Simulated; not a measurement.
**Geometry relaxation, with input and output: Al2CrGaN4 (charge +1) (part 2 of 2)**

Continued. System: Al2CrGaN4 (defect cell, 8 atoms in the cell, total charge +1). Method: DFT PBE, scalar-relativistic, plane waves, PAW, spin-polarised; cutoff 420 eV, 3×3×3 k-mesh, Gaussian smearing of 0.01 eV, collinear spins. The structure derives from a Materials Project entry. It belongs to a series of runs on one base structure; here: Cr on a Ga site (a), charge +1, atoms relaxed at the host's cell, started again with a moment of 4 μB.

Geometry of the input (Å; fractional positions):
```
0.0000  0.0000  4.4631
3.1683  -3.1683  0.0000
3.1683  3.1683  0.0000
Al 0.5000  -0.0000  0.5000
Al 0.5000  0.5000  -0.0000
Cr 0.0000  0.5000  0.5000
Ga 0.0000  0.0000  0.0000
N  0.7477  0.2579  0.2579
N  0.7477  0.7421  0.7421
N  0.2523  0.7421  0.2579
N  0.2523  0.2579  0.7421
```

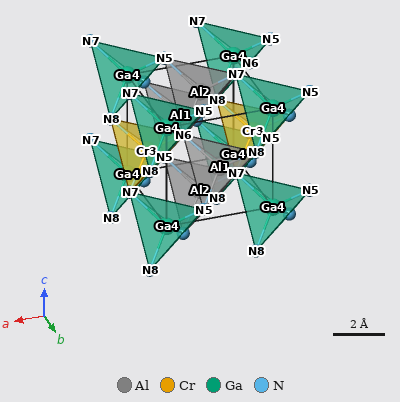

*The geometry at step 1 of the log (polyhedral view of the cell of the calculation, seen at an oblique angle; polyhedra are completed across the faces of the cell; atoms are numbered from 1 in the order of the input).*

What the program printed, continued
```
relax step   1: F+E_penalty+E_count = -9788.04937854 eV  Δ(F+E_penalty+E_count) = +0.000e0 eV  max|allowed force component| = 1.389e-2 eV/Å  Δτ_max = 0.0000 Å  (10 SCF iters, dr2 threshold 1.56e-5 eV, accepted)
Initial density: handed on by an earlier stage of this run
Starting moments: Σ|m| = 4 μB on 1 of 8 sites; this step starts from the density that it was given
Initial wavefunctions: those handed on with the density
iter 1 solved again at ethr=1.88e-9 eV; its pass at ethr=3.10e-3 eV (dr2=9.80e-7 eV) is discarded
SCF iter   1: F=—  HF=-9788.049389 eV  |F-HF|=—  |Δ(HF+E_count)|=         —  Δρ=2.38e-5 (↑2.38e-5 ↓1.59e-5)  dr2=9.80e-7  dr2_m=9.21e-8  M=2.000 μB ∫|m|=2.277 μB  β_m=0.65  ethr=1.88e-9  ⟨swp⟩=1.0  Hψ=1152  notcnv=0
preconditioner: auto → Resta (q_TF=auto, 2.492 Å⁻¹)  ε∞=5.4  [insulator: Δε(μ)=0.734 eV  Ē_g=12.447 eV  σ=0.010 eV  W_gap=1.00  n_scr=26 (ndim 8)  ℏωp=26.0 eV  f_vac=0.000  D(μ)=0.00/eV (n_scr^D=0)  ε∞_Penn≈5.4]
spin=Collinear: Resta preconditioning applied to the charge; magnetization (m = ρ↑ − ρ↓) channel mixes plain (no charge-response kernel on spin).
SCF iter   2: F=—  HF=-9788.049389 eV  |F-HF|=—  |Δ(HF+E_count)|=   4.65e-7  Δρ=9.57e-6 (↑7.30e-6 ↓9.57e-6)  dr2=1.74e-7  dr2_m=2.80e-8  M=2.000 μB ∫|m|=2.277 μB  β_m=0.49  ethr=1.88e-9  ⟨swp⟩=2.0  Hψ=732  notcnv=0
SCF iter   3: F=—  HF=-9788.049389 eV  |F-HF|=—  |Δ(HF+E_count)|=   3.07e-8  Δρ=5.97e-6 (↑5.93e-6 ↓5.97e-6)  dr2=1.01e-7  dr2_m=1.33e-8  M=2.000 μB ∫|m|=2.277 μB  β_m=0.64  ethr=3.35e-10  ⟨swp⟩=2.1  Hψ=614  notcnv=0
SCF iter   4: F=—  HF=-9788.049389 eV  |F-HF|=—  |Δ(HF+E_count)|=   7.90e-8  Δρ=1.26e-6 (↑1.26e-6 ↓1.09e-6)  dr2=6.73e-9  dr2_m=1.97e-10  M=2.000 μB ∫|m|=2.277 μB  β_m=0.70  ethr=1.94e-10  ⟨swp⟩=2.0  Hψ=692  notcnv=0
SCF iter   5: F=-9788.049389 eV  HF=-9788.049389 eV  |F-HF|=4.16e-8  |Δ(HF+E_count)|=   5.02e-9  Δρ=3.62e-6 (↑3.62e-6 ↓3.09e-6)  dr2=4.56e-8  dr2_m=8.03e-11  M=2.000 μB ∫|m|=2.277 μB  ethr=1.29e-11  ⟨swp⟩=5.2  Hψ=2259  notcnv=0
SCF 2 converged in 5 iterations: F = -9788.049389 eV  dr2 = 4.56e-8
relax step   2: F+E_penalty+E_count = -9788.04938933 eV  Δ(F+E_penalty+E_count) = -1.079e-5 eV  max|allowed force component| = 1.339e-2 eV/Å  Δτ_max = 0.0000 Å  (5 SCF iters, accepted)
SCF converged after 5 iterations
Magnetization: 2.0000 μB (27.0000 up, 25.0000 down)
Absolute magnetization: 2.2765 μB (∫|ρ↑−ρ↓|, with the PAW one-centre terms)
Spin contamination: 0.0283 ħ² per cell (⟨S²⟩ above its minimum at these occupations)
Per-site moments (μB) at R_I (Å): [(0.008990973625399669, 0.7971137882411393), (0.00899097362539956, 0.7971137882411393), (1.5912004373822648, 0.7850678775755459), (0.013422808576585957, 0.8185541104700234), (-0.014300706655898447, 0.7850678775755459), (-0.014300706655898608, 0.7850678775755459), (-0.0143007066558986, 0.785067877575546), (-0.014300706655898528, 0.785067877575546)]
Free energy (F): -9788.049389 eV
Harris-Foulkes:  -9788.049389 eV  (|F-HF|=4.16e-8)
Internal energy: -9788.049389 eV  (E = F + TS)
E sigma→0 (E₀):  -9788.049389 eV
Fermi energy:    9.857182 eV
--- Per-component energies (eV) ---
  E_band       = -257.913356
  E_kinetic    = 1013.467231
  E_local      = -4910.113060  (includes V_loc(G=0)·N_el)
  E_nonlocal   = 706.077450
  E_hartree    = 2129.218910
  E_xc         = -518.735946
  E_vxc        = -586.884224  (∫ρ·V_xc dr)
  E_paw        = -4630.272948  (= ΣΔE_a)
  E_vpaw       = -738.890302  (= ΣTr[D̂ρ^β])
  E_aug_tail   = 0.000765  (compensation charges beyond the density's cutoff)
  E_ewald      = -3577.691791
  E_smearing   = -0.000000  (= −TS)
  E_closure    = 0.000000  (closes the sum)
  E_deformation_potential = 17.486233  (in the stress; not in F)
  Σ components = -9788.049389   (vs F -9788.049389, Δ=0.00e0)
--- Forces (eV/Å), atoms counted from 1 ---
  atom   1  Al     0.00000000    -0.00000000     0.00000000
  atom   2  Al     0.00000000     0.00000000     0.00000000
  atom   3  Cr     0.00000000     0.00000000    -0.00000000
  atom   4  Ga     0.00000000     0.00000000     0.00000000
  atom   5  N      0.01338970     0.00000000    -0.01305946
  atom   6  N     -0.01338970     0.00000000    -0.01305946
  atom   7  N     -0.00000000     0.01338970     0.01305946
  atom   8  N     -0.00000000    -0.01338970     0.01305946
  max |Σ_I F_I| component: 1.01e-16 eV/Å
--- Charged-cell corrections in eV (Makov–Payne, q = +1.000 e, ε = [9.624, 9.624, 9.669]) ---
  F (periodic)     = -9788.049389  (uncorrected; the corrections below are reported, never added to it)
  E_corr1          = +0.473592  (monopole, q²α_M/2ε̄L, of the cell on which ε is isotropic)
  F Makov-Payne    = -9787.575797  (F + E_corr1; no measured alignment; for a localised charge, not one spread in a band: unchecked)
  no potential alignment in this run, which stands beside a crystal: run the host's input off dft write-host-input, and read the two finished runs by dft place-levels (neither reads a slab, a wire or a sheet, whose cell leaves a vacuum)
--- Band table (eV; the first three rows and the last of 12) ---
  k-point 0 ↑: bands = ["-63.4134", "-34.7481", "-34.7481", "-34.7378", "-6.4880", "-5.1374", "-5.1274", "-5.1274", "-4.3844", "-4.3634", "-3.5148", "-3.5148", "-3.4504", "2.4823", "3.1547", "4.5668", "5.8049", "5.8049", "5.9115", "6.2429", "6.2429", "6.2446", "7.1598", "7.1598", "7.3048", "8.5911", "8.7592", "10.4704", "11.0536", "11.0536", "11.6149", "13.6214", "13.6214", "13.9986", "16.0442", "17.9174"]
  k-point 1 ↑: bands = ["-63.4134", "-34.7486", "-34.7481", "-34.7378", "-6.0732", "-5.3255", "-5.1478", "-5.1399", "-4.3794", "-4.3499", "-3.9773", "-3.4665", "-3.4294", "3.1230", "3.7207", "4.4907", "4.9223", "5.6083", "5.6987", "5.9314", "6.0094", "6.0847", "6.1191", "7.2866", "7.4125", "8.8102", "9.2201", "10.5891", "10.7559", "10.9328", "13.3855", "13.8502", "14.9629", "15.0603", "16.7755", "18.5434"]
  k-point 2 ↑: bands = ["-63.4134", "-34.7485", "-34.7485", "-34.7377", "-5.7696", "-5.3428", "-5.2449", "-5.0929", "-4.3746", "-4.3422", "-3.8692", "-3.7905", "-3.5206", "3.4845", "3.5971", "4.0168", "4.4618", "5.1133", "5.5855", "5.7510", "6.2468", "6.4066", "6.6507", "7.0882", "7.2742", "9.0589", "9.3468", "10.2240", "10.9238", "11.4684", "14.2942", "15.1898", "15.2437", "15.4934", "17.1624", "17.9803"]
  k-point 5 ↓: bands = ["-61.3821", "-32.7654", "-32.7637", "-32.7637", "-5.6002", "-5.3559", "-5.2887", "-4.9940", "-4.3562", "-4.3311", "-3.8421", "-3.6954", "-3.6212", "2.7021", "3.2233", "3.5785", "4.0788", "6.1865", "6.1943", "6.4226", "6.4517", "6.5307", "7.2062", "7.3876", "7.5281", "11.4613", "11.5357", "11.5684", "12.2056", "12.2671", "14.1283", "15.4762", "16.0650", "16.1627", "16.9119", "17.1341"]
--- Relaxed structure (2 steps of the walk, 2 accepted, 0 SCFs on fresh bases) ---
  F+E_penalty+E_count = -9788.04938933 eV   max|allowed force component| = 1.339e-2 eV/Å
  atoms:
    - { symbol: Al, position: [0.5, 0.0, 0.5] }
    - { symbol: Al, position: [0.5, 0.5, 0.0] }
    - { symbol: Cr, position: [0.0, 0.5, 0.5] }
    - { symbol: Ga, position: [0.0, 0.0, 0.0] }
    - { symbol: N, position: [0.747701452, 0.2578598648, 0.2578598648] }
    - { symbol: N, position: [0.747701452, 0.7421401352, 0.7421401352] }
    - { symbol: N, position: [0.252298548, 0.7421401352, 0.2578598648] }
    - { symbol: N, position: [0.252298548, 0.2578598648, 0.7421401352] }
--- Löwdin populations: 8 sites ---
  site symbol       q [e]    m [muB]
     0     Al      1.8944     0.0387
     1     Al      1.8944     0.0387
     2     Cr     12.7335     1.9353
     3     Ga     12.2443     0.0530
     4      N      5.7577    -0.0206
     5      N      5.7577    -0.0206
     6      N      5.7577    -0.0206
     7      N      5.7577    -0.0206
  spilling = 0.003894 (of n_electrons = 52.000000)
```

File populations.tsv
```
# site	symbol	l	j	q_up	q_dn
# orbitals = lowdin
# n_electrons = 52.000000
# spilling = 0.003894
0	Al	0_3S	-	0.296212	0.282187
0	Al	1_3P	-	0.670311	0.645685
1	Al	0_3S	-	0.296212	0.282187
1	Al	1_3P	-	0.670311	0.645685
2	Cr	0_3S	-	0.991384	0.991634
2	Cr	0_4S	-	0.182509	0.168417
2	Cr	1_3P	-	2.986968	2.987876
2	Cr	2_3D	-	3.173538	1.251171
3	Ga	0_4S	-	0.421983	0.400803
3	Ga	1_4P	-	0.738316	0.706354
3	Ga	2_3D	-	4.988370	4.988494
4	N	0_2S	-	0.720664	0.721499
4	N	1_2P	-	2.147878	2.167684
5	N	0_2S	-	0.720664	0.721499
5	N	1_2P	-	2.147878	2.167684
6	N	0_2S	-	0.720664	0.721499
6	N	1_2P	-	2.147878	2.167684
7	N	0_2S	-	0.720664	0.721499
7	N	1_2P	-	2.147878	2.167684
```

Trajectory as extended XYZ (Å, eV, eV/Å), 2 frames, from step=1 to step=2
```
8
Lattice="0.0000 0.0000 4.4631 3.1683 -3.1683 0.0000 3.1683 3.1683 0.0000" Properties=species:S:1:pos:R:3:forces:R:3 step=1 energy=-9788.04938
Al    1.5841    1.5841    2.2316    0.0000   0.0000   0.0000
Al    1.5841   -1.5841    2.2316    0.0000   0.0000   0.0000
Cr    3.1683    0.0000    0.0000    0.0000   0.0000   0.0000
Ga    0.0000    0.0000    0.0000    0.0000   0.0000   0.0000
N     1.6339    0.0000    3.3371    0.0125   0.0000  -0.0139
N     4.7026    0.0000    3.3371   -0.0125   0.0000  -0.0139
N     3.1683   -1.5343    1.1260    0.0000   0.0125   0.0139
N     3.1683    1.5343    1.1260    0.0000  -0.0125   0.0139
8
Lattice="0.0000 0.0000 4.4631 3.1683 -3.1683 0.0000 3.1683 3.1683 0.0000" Properties=species:S:1:pos:R:3:forces:R:3 step=2 energy=-9788.04939
Al    1.5841    1.5841    2.2316    0.0000   0.0000   0.0000
Al    1.5841   -1.5841    2.2316    0.0000   0.0000   0.0000
Cr    3.1683    0.0000    0.0000    0.0000   0.0000   0.0000
Ga    0.0000    0.0000    0.0000    0.0000   0.0000   0.0000
N     1.6339    0.0000    3.3371    0.0134   0.0000  -0.0131
N     4.7026    0.0000    3.3371   -0.0134   0.0000  -0.0131
N     3.1683   -1.5343    1.1260    0.0000   0.0134   0.0131
N     3.1683    1.5343    1.1260    0.0000  -0.0134   0.0131
```

Results in brief

```csv
quantity,value
outcome,converged
electrons treated,52
free energy,−9788.0494 eV
Fermi energy,9.857 eV
gap on the k-point mesh,0.73 eV
net moment of the cell,2.00 μB
integrated absolute moment,2.28 μB
final volume,89.60 Å³
largest force (length of the vector) at the end,0.019 eV/Å
hardware,"4 threads of Intel Xeon (Granite Rapids), 120 GiB of memory available, shared host"
wall time,2.2 s (CPU time 6.6 s)
peak memory,0.46 GiB
```

Notes

Semilocal DFT without U tends to delocalise the d electrons of such compounds and to underestimate the gap.
